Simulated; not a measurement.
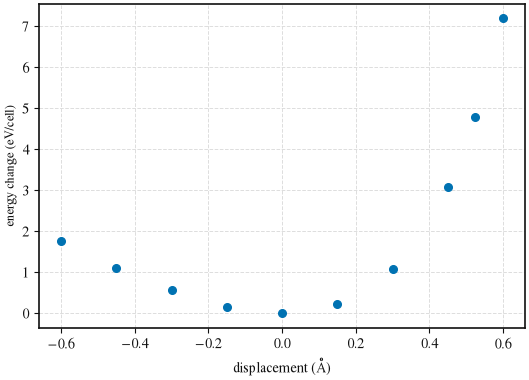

The figure shows the energy change against displacement for GaN, space group F-43m (No. 216).

Starting cell:
```yaml
crystal:
  lattice:
    - [4.54848, 0.00000, 0.00000]
    - [0.00000, -4.54848, 0.00000]
    - [0.00000, 0.00000, -4.54848]
  atoms:
    - { symbol: Ga, position: [0.00000, 0.00000, 0.00000] }
    - { symbol: Ga, position: [0.50000, 0.50000, 0.00000] }
    - { symbol: Ga, position: [0.50000, 0.00000, 0.50000] }
    - { symbol: Ga, position: [0.00000, 0.50000, 0.50000] }
    - { symbol: N, position: [0.75000, 0.75000, 0.75000] }
    - { symbol: N, position: [0.25000, 0.25000, 0.75000] }
    - { symbol: N, position: [0.25000, 0.75000, 0.25000] }
    - { symbol: N, position: [0.75000, 0.25000, 0.25000] }
```

Method: one atom of a crystal moved along a line, all else fixed, by plane-wave density functional theory with PAW datasets, free energies less that of the undisturbed cell, pressure positive in compression; scalar-relativistic. Level: PBE, no spin polarisation.

wave cutoff 420 eV; k mesh 6×6×6; occupations Gaussian; smearing width 0.05 eV; k shift (0, 0, 0) (mesh steps); start relaxed; moved atom 1; direction (−0.5774, 0.5774, 0.5774) (Cartesian unit vector).

From this curve and the settings, what does the calculation give for the force along the direction (sum over moved atoms), pressure and gap on the k mesh at the same points?

The force along the direction (sum over moved atoms) falls from 4.6 eV/Å at displacement −0.600 Å to −38.0 eV/Å at 0.600 Å, and changes sign near 0.00 Å. The pressure goes from 4.4 GPa at displacement −0.600 Å to 23.9 GPa at 0.600 Å, not monotonically, with a low of 0.0 GPa at 0.000 Å. The gap on the k mesh stays open and runs from 0.087 eV at displacement −0.600 Å to 0.976 eV at 0.600 Å, with its largest value, 1.541 eV, at 0.000 Å.

| displacement (Å) | force along the direction (sum over moved atoms) (eV/Å) | pressure (GPa) | gap on the k mesh (eV) |
| --- | --- | --- | --- |
| −0.600 | 4.6 | 4.4 | 0.087 |
| −0.450 | 4.1 | 3.1 | 0.436 |
| −0.300 | 3.2 | 1.7 | 1.043 |
| −0.150 | 2.0 | 0.5 | 1.392 |
| 0.000 | 0.0 | 0.0 | 1.541 |
| 0.150 | −3.2 | 0.8 | 1.462 |
| 0.300 | −8.8 | 3.9 | 1.332 |
| 0.450 | −18.9 | 10.8 | 1.167 |
| 0.525 | −26.9 | 16.3 | 1.075 |
| 0.600 | −38.0 | 23.9 | 0.976 |

Time and hardware: 10 of the runs behind this (PBE single point; inputs of 8 atoms) needed 4.3 to 7.2 s of wall time each (median 5.7 s), on one thread of Intel Xeon 6975P-C (Granite Rapids). Launch command: `dft run input.yaml --threads 1 --pin off --max-ram 2560MiB --backend cpu --events-out ev --progress --plain --runs-dir out`. The hosts were shared with other jobs. The program was a development build.
